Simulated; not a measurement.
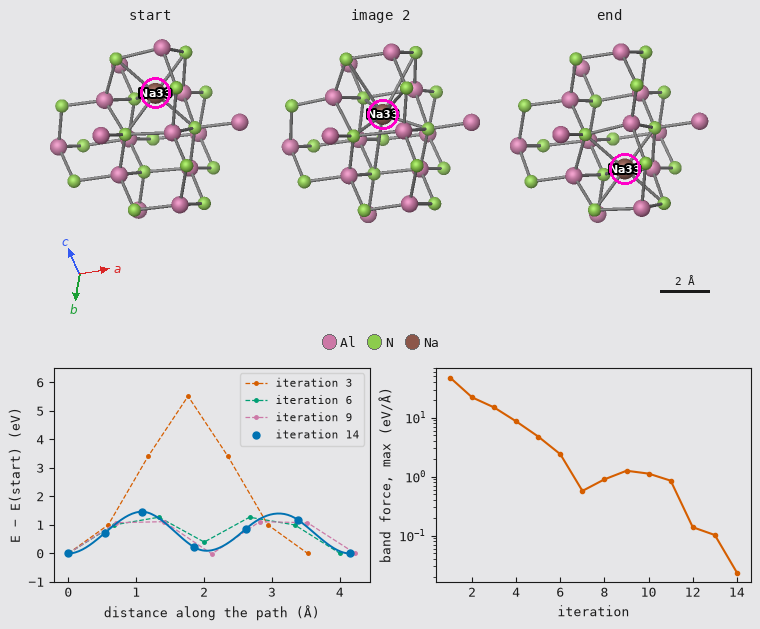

A nudged-elastic-band calculation for a defect cell of composition NaAl16N16 (cell charge +1) (33 atoms in the cell). Images are numbered from 0 (start) to 6 (end). The plot follows the band through its iterations. The picture is a ball-and-stick view of the atoms within 4.6 Å of the middle of the path, seen from a free direction. The moving atom is ringed, with any periodic copies. Bonds to atoms that aren't drawn are left out.

Level of theory: DFT PBE, scalar-relativistic, plane waves, PAW. Run with plane-wave cutoff 420 eV; k-point mesh 2 × 2 × 2; Gaussian smearing 0.02 eV; 5 movable images; climbing image.

Did the band converge, and can the barrier be trusted?

Answer. The run is converged, with reservations. The band converged in 14 iterations. The largest component of the band force went from 48 to 0.024 eV/Å. The climbing image converged on the top of the path. Its curvatures weren't checked. The first iteration put the highest image at 17.43 eV. The barrier is about 1.46 eV in both directions, with image 2 at the top; the ends have the same energy. The profile has 2 maxima (images 2, 5) with a dip at image 3 (+0.23 eV), so the process runs in steps.

Limits of the set-up: the periodic images lie only 7.6 Å apart, so the values are limited by the cell's size; the cell is charged, on a uniform background, and energies carry no finite-size correction.

A run of the PBE path search behind this (33 atoms in its input) took 8.4 min of wall time on 4 threads of Arm Neoverse V1, with a peak memory of 1.7 GiB. Launch command: `dft run input.yaml --threads 4 --pin off --max-ram 8192MiB --backend cpu --events-out ev --progress --plain --runs-dir out`. The host was shared, so the time is rough. The program was a development build.
